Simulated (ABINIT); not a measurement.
Al2Cu: optical-spectrum calculation (part 1 of 2)

- system: Al2Cu (P4/mmm, 3 atoms in the cell)
- method: Kohn-Sham DFT of a periodic cell, LDA, PseudoDojo NC SR LDA v0.4.1 standard, no spin polarisation (ABINIT 10.8.3)

The structure derives from a Materials Project entry.

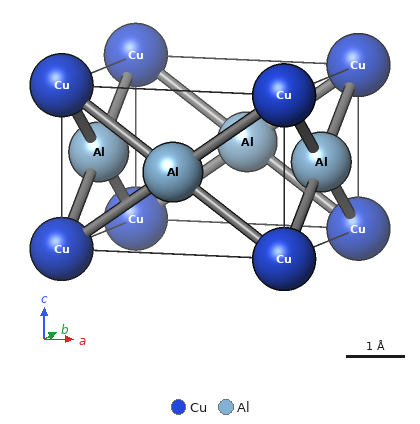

Fig. 1: The structure as given in the input (ball-and-stick view of the cell of the calculation, seen slightly off an axis). An atom can appear more than once, as a periodic image. Near neighbours in the periodic cell (some may lie outside the picture): Cu has 8 Al at 2.51 Å; Al has 4 Cu at 2.51 Å.

Input file
```
ndtset 3

pp_dirpath "./"
pseudos "Cu.upf, Al.upf"

acell 4.105182 4.105182 2.891313 Angstrom
rprim
     1.0000000000     0.0000000000     0.0000000000
     0.0000000000     1.0000000000     0.0000000000
     0.0000000000     0.0000000000     1.0000000000
ntypat 2
znucl 29 13
natom 3
typat 1 2 2
xred
            0.0            0.0            0.0
            0.0            1/2            1/2
            1/2            0.0            1/2

ecut 46.0

ngkpt 12 12 16
nshiftk 1
shiftk 0.5 0.5 0.5
istwfk *1

ixc 7

occopt 3
tsmear 0.1 eV

nstep 80

iomode 3
prteig 0
prtebands 0

nband1 17
tolvrs1 1.0e-12
prtden1 1
prtwf1 0
kptopt1 1

iscf2 -3
getden2 1
nband2 24
nbdbuf2 4
tolwfr2 1.0e-12
nstep2 120
prtden2 0
kptopt2 1

optdriver3 8
wfk_task3 "wfk_optics_fullbz"
getwfk3 2
nband3 20
kptopt3 1
prtevk3 1
inclvkb3 2
```

File optic.abi
```
&FILES
 ddkfile_1 = 'runo_DS3_1_EVK.nc',
 ddkfile_2 = 'runo_DS3_2_EVK.nc',
 ddkfile_3 = 'runo_DS3_3_EVK.nc',
 wfkfile = 'runo_DS3_WFK.nc'
/
&PARAMETERS
 broadening = 0.007350,
 domega = 0.002,
 maxomega = 0.8,
 scissor = 0.000000,
 tolerance = 0.002
/
&COMPUTATIONS
 num_lin_comp = 2,
 lin_comp = 11,33,
 num_nonlin_comp = 0
/
```

Hardware: 4 threads of Arm Neoverse V1, 24 GiB of memory available, shared host.

Run as:
```bash
mpirun --bind-to none -np 4 abinit run.abi > log 2>&1
optic optic.abi > optic.log 2>&1
```

Log
```
.Version 10.8.3 of ABINIT
 DATASET    1 : space group P4/m m m (#123); Bravais tP (primitive tetrag.)
================================================================================
 Values of the parameters that define the memory need for DATASET  1.
     intxc =       0    ionmov =       0      iscf =       7    lmnmax =       6
     lnmax =       6     mgfft =      48  mpssoang =       3    mqgrid =    3001
     natom =       3  nloc_mem =       1    nspden =       1   nspinor =       1
    nsppol =       1      nsym =      16    n1xccc =    2501    ntypat =       2
    occopt =       3   xclevel =       1
       mpw =        4937          nfft =       82944          nkpt =         168
================================================================================
================================================================================

 DATASET    2 : space group P4/m m m (#123); Bravais tP (primitive tetrag.)
================================================================================
 Values of the parameters that define the memory need for DATASET  2.
     intxc =       0    ionmov =       0      iscf =      -3    lmnmax =       6
     lnmax =       6     mgfft =      48  mpssoang =       3    mqgrid =    3001
     natom =       3  nloc_mem =       1    nspden =       1   nspinor =       1
    nsppol =       1      nsym =      16    n1xccc =    2501    ntypat =       2
    occopt =       3   xclevel =       1
       mpw =        4937          nfft =       82944          nkpt =         168
================================================================================
================================================================================

 DATASET    3 : space group P4/m m m (#123); Bravais tP (primitive tetrag.)
================================================================================
 Values of the parameters that define the memory need for DATASET  3.
     intxc =       0    ionmov =       0      iscf =       7    lmnmax =       6
     lnmax =       6     mgfft =      48  mpssoang =       3    mqgrid =    3001
     natom =       3  nloc_mem =       1    nspden =       1   nspinor =       1
    nsppol =       1      nsym =      16    n1xccc =    2501    ntypat =       2
    occopt =       3   xclevel =       1
       mpw =        4937          nfft =       82944          nkpt =         168
================================================================================
================================================================================

--------------------------------------------------------------------------------
------------- Echo of variables that govern the present computation ------------
--------------------------------------------------------------------------------
 -outvars: echo values of preprocessed input variables --------
            acell      7.7576696770E+00  7.7576696770E+00  5.4637897143E+00 Bohr
              amu      6.35460000E+01  2.69815390E+01
             ecut      4.60000000E+01 Hartree
           getden1          0
           getden2          1
           getden3          0
           getwfk1          0
           getwfk2          0
           getwfk3          2
             iscf1          7
             iscf2         -3
             iscf3          7
              ixc           7
           jdtset        1    2    3
                       outvar_i_n : Printing only first  50 k-points.
         kptrlatt       12    0    0      0   12    0      0    0   16
          kptrlen      8.74206354E+01
            natom           3
            nband1         17
            nband2         24
            nband3         20
           nbdbuf1          0
           nbdbuf2          4
           nbdbuf3          0
           ndtset           3
            ngfft          48      48      36
             nkpt         168
            nstep1         80
            nstep2        120
            nstep3         80
             nsym          16
           ntypat           2
                       prtocc : prtvol=0, do not print more k-points.
                       prtocc : prtvol=0, do not print more k-points.
                       prtocc : prtvol=0, do not print more k-points.
           occopt           3
        optdriver1          0
        optdriver2          0
        optdriver3          8
           prtden1          1
           prtden2          0
           prtden3          1
        prtebands           0
           prteig           0
           prtevk1          0
           prtevk2          0
           prtevk3          1
            prtwf1          0
            prtwf2          1
            prtwf3          1
           shiftk      5.00000000E-01  5.00000000E-01  5.00000000E-01
          spgroup         123
           tolvrs1     1.00000000E-12
           tolvrs2     0.00000000E+00
           tolvrs3     0.00000000E+00
           tolwfr1     0.00000000E+00
           tolwfr2     1.00000000E-12
           tolwfr3     0.00000000E+00
           tsmear      3.67493222E-03 Hartree
            typat      1  2  2
         wfk_task1          0
         wfk_task2          0
         wfk_task3          7
                       outvars : Printing only first  50 k-points.
           xangst      0.0000000000E+00  0.0000000000E+00  0.0000000000E+00
                       0.0000000000E+00  2.0525910000E+00  1.4456565000E+00
                       2.0525910000E+00  0.0000000000E+00  1.4456565000E+00
            xcart      0.0000000000E+00  0.0000000000E+00  0.0000000000E+00
                       0.0000000000E+00  3.8788348385E+00  2.7318948571E+00
                       3.8788348385E+00  0.0000000000E+00  2.7318948571E+00
             xred      0.0000000000E+00  0.0000000000E+00  0.0000000000E+00
                       0.0000000000E+00  5.0000000000E-01  5.0000000000E-01
                       5.0000000000E-01  0.0000000000E+00  5.0000000000E-01
            znucl       29.00000   13.00000

================================================================================

 chkinp: Checking input parameters for consistency, jdtset=   1.

 chkinp: Checking input parameters for consistency, jdtset=   2.

 chkinp: Checking input parameters for consistency, jdtset=   3.

================================================================================
== DATASET  1 ==================================================================

--- !DatasetInfo
iteration_state: {dtset: 1, }
dimensions: {natom: 3, nkpt: 168, mband: 17, nsppol: 1, nspinor: 1, nspden: 1, mpw: 4937, }
cutoff_energies: {ecut:  46.0, pawecutdg:  -1.0, }
electrons: {nelect:   2.50000000E+01, charge:   0.00000000E+00, occopt:   3.00000000E+00, tsmear:   3.67493222E-03, }
meta: {optdriver: 0, ionmov: 0, optcell: 0, iscf: 7, paral_kgb: 0, }
...

 Exchange-correlation functional for the present dataset will be:
  LDA: Perdew-Wang 92 LSD fit to Ceperley-Alder data - ixc=7
  J.P.Perdew and Y.Wang, PRB 45, 13244 (1992)

 Real(R)+Recip(G) space primitive vectors, cartesian coordinates (Bohr,Bohr^-1):
 R(1)=  7.7576697  0.0000000  0.0000000  G(1)=  0.1289047  0.0000000  0.0000000
 R(2)=  0.0000000  7.7576697  0.0000000  G(2)=  0.0000000  0.1289047  0.0000000
 R(3)=  0.0000000  0.0000000  5.4637897  G(3)=  0.0000000  0.0000000  0.1830231
 Unit cell volume ucvol=  3.2881873E+02 bohr^3
 Angles (23,13,12)=  9.00000000E+01  9.00000000E+01  9.00000000E+01 degrees

 getcut: wavevector=  0.0000  0.0000  0.0000  ngfft=  48  48  36
         ecut(hartree)=     46.000   => boxcut(ratio)=   2.02659

--- Pseudopotential description ------------------------------------------------
- pspini: atom type   1  psp file is ./Cu.upf
  29.00000  19.00000  180309                  znucl, zion, pspdat
12 -1012 2 -1 1456                            pspcod,pspxc,lmax,lloc,mmax
     nproj     2     2     2

- pspini: atom type   2  psp file is ./Al.upf
  13.00000   3.00000  180309                  znucl, zion, pspdat
12 -1012 2 -1 1854                            pspcod,pspxc,lmax,lloc,mmax
     nproj     2     2     2

   5.72672529E+02                                ecore*ucvol(ha*bohr**3)
--------------------------------------------------------------------------------

================================================================================

--- !BeginCycle
iteration_state: {dtset: 1, }
solver: {iscf: 7, nstep: 80, nline: 4, wfoptalg: 0, }
tolerances: {tolvrs: 1.00E-12, }
...

     iter   Etot(hartree)      deltaE(h)  residm     vres2
 ETOT  1  -187.82031288948    -1.878E+02 2.372E-01 2.446E+04
 ETOT  2  -187.35209561369     4.682E-01 2.089E-01 4.728E+04
 ETOT  3  -192.77288553934    -5.421E+00 6.617E-02 9.945E+03
 ETOT  4  -193.56606637090    -7.932E-01 9.066E-02 4.232E+03
 ETOT  5  -193.89098976878    -3.249E-01 1.057E-01 1.961E+03
 ETOT  6  -193.91220939468    -2.122E-02 5.601E-03 1.819E+03
 ETOT  7  -193.95262917430    -4.042E-02 1.559E-02 1.244E+03
 ETOT  8  -194.19225380758    -2.396E-01 3.154E-03 9.745E+00
 ETOT  9  -194.19336195965    -1.108E-03 4.789E-03 4.573E+00
 ETOT 10  -194.19346775996    -1.058E-04 1.184E-03 3.239E+00
 ETOT 11  -194.19394297901    -4.752E-04 3.011E-03 4.437E-01
 ETOT 12  -194.19401353069    -7.055E-05 2.415E-04 1.309E-01
 ETOT 13  -194.19402476087    -1.123E-05 6.985E-04 6.245E-02
 ETOT 14  -194.19403495447    -1.019E-05 1.002E-04 9.552E-03
 ETOT 15  -194.19403635211    -1.398E-06 3.115E-04 8.732E-04
 ETOT 16  -194.19403648532    -1.332E-07 4.848E-05 3.142E-07
 ETOT 17  -194.19403648540    -8.748E-11 1.137E-04 1.041E-07
 ETOT 18  -194.19403648542    -1.970E-11 2.240E-05 2.289E-08
 ETOT 19  -194.19403648541     1.481E-11 4.802E-05 1.762E-09
 ETOT 20  -194.19403648541    -6.366E-12 2.536E-05 6.695E-12
 ETOT 21  -194.19403648542    -3.638E-12 6.361E-05 2.707E-13

 At SCF step   21       vres2   =  2.71E-13 < tolvrs=  1.00E-12 =>converged.

 Cartesian components of stress tensor (hartree/bohr^3)
  sigma(1 1)=  1.75096835E-04  sigma(3 2)=  0.00000000E+00
  sigma(2 2)=  1.75096835E-04  sigma(3 1)=  0.00000000E+00
  sigma(3 3)=  2.01159229E-04  sigma(2 1)=  0.00000000E+00
```

Timing: the ABINIT run behind this (3 atoms in its input) took 6.6 min of wall time on 4 MPI ranks of Arm Neoverse V1. The machine was shared, so the time is rough.
